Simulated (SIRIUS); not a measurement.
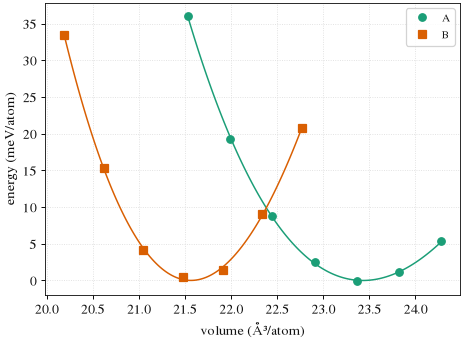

The figure compares two calculations of the energy against volume, each curve from its own zero. The first is for In₂Pt, space group Fm-3m (No. 225).

The cell holds 3 atoms.

Computed with SIRIUS 7.12.0: all-electron LAPW DFT, no spin polarisation; energies at scaled volumes of the given cell, shape and fractions fixed, counted from the fit's minimum, third-order Birch-Murnaghan fit. Level: PBEsol.

- k mesh: 7×7×7
- occupations: Fermi–Dirac
- smearing width: 0.05 eV
- potentials: all electron FP LAPW
- program settings: basis apw+lo standard, gk cutoff 3.59 1/bohr, pw cutoff 20 1/bohr

In the second, Pt is replaced by Au on all its sites, which gives In₂Au in the same structure.

> Which of A and B is the second calculation, and what did the change do?

A. The equilibrium volume rises from 21.57 to 23.43 Å³/atom (+8.6 %) and the bulk modulus falls from 109 to 60 GPa (−45 %).

For both, limits of the calculation: spin-orbit coupling left out, heavy elements.

V0 and the bulk modulus come from third-order Birch–Murnaghan fits.

Time and hardware: of two timed runs behind this (PBEsol equation of state; inputs of 3 atoms), the shorter needed 9.3 min of wall time and the longer 9.6 min, on one thread of AMD EPYC 9R45 (Zen 5) or Intel Xeon 6975P-C (Granite Rapids). The hosts were shared, so the times are rough.
